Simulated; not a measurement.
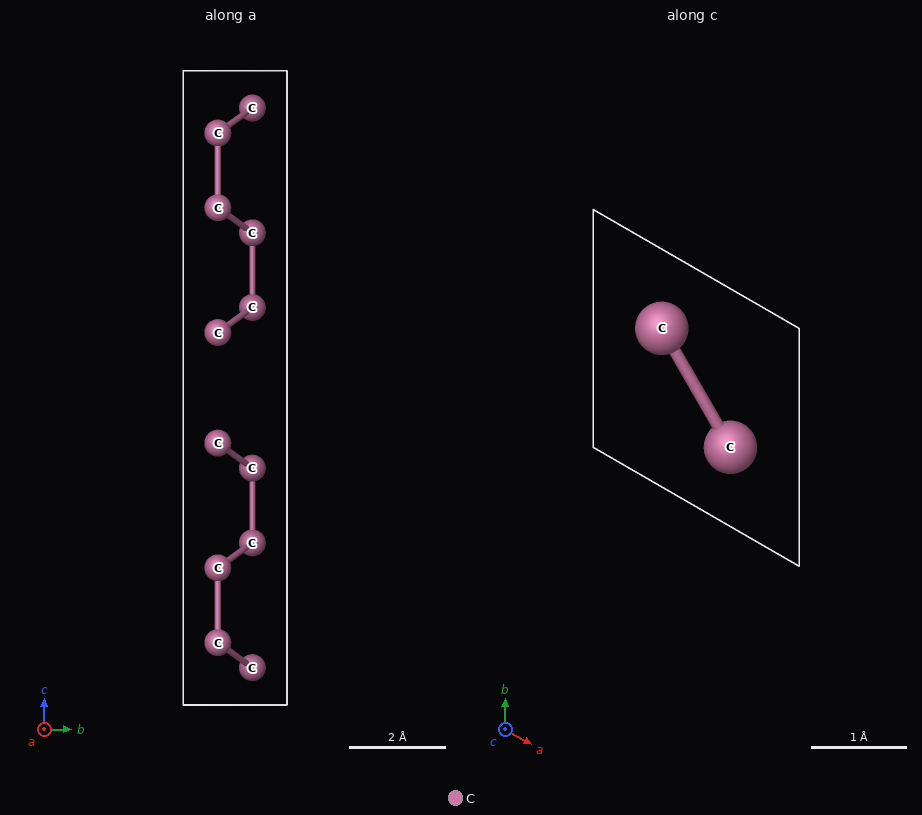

Shown here is a ball-and-stick view of the crystal, taken along the a axis and along the c axis. Lines trace the edges of the conventional unit cell.

C, space group P-6m2 (No. 187), a = 2.50 Å, b = 2.50 Å, c = 13.26 Å, α = 90.00°, β = 90.00°, γ = 120.00°.

Calculation details: unnamed code, DFT r2SCAN, scalar-relativistic, plane waves, PAW; E_cut = 500 eV, k-points about 0.29 Å⁻¹ apart, Gaussian smearing of 0.05 eV, no spin polarisation.

Question: Predict the gap.

Answer: A semiconductor at this level, with a gap of 2.25 eV on the k-mesh (the true edges may lie between mesh points, so the gap can be somewhat smaller).

Question: Which way would the volume go on relaxing?

Answer: The computed pressure is -7.6 GPa (stretched: it would shrink). The stress isn't hydrostatic: its largest component is 22.2 GPa in size.

The model was built from an entry, possibly a prediction, of the Crystallography Open Database. The crystal was then opened or pressed together across a cut. It went into a calculation with the program.

At this level of theory the run's own cell isn't at rest (stretched, at -8 GPa and forces up to 3.2 eV/Å), so its distances can differ from those at equilibrium, the more so the softer the solid.

The r2SCAN single point behind this (12 atoms in its input) took 5.3 s (wall time) on 2 threads of AMD EPYC 7R43 (Zen 3), with a peak memory of 0.5 GiB. Launch command: `dft run input.yaml --threads 2 --pin off --max-ram 5120MiB --backend cpu --events-out ev --progress --plain --runs-dir out`. The host was shared, so the time is rough. The program was a development build.
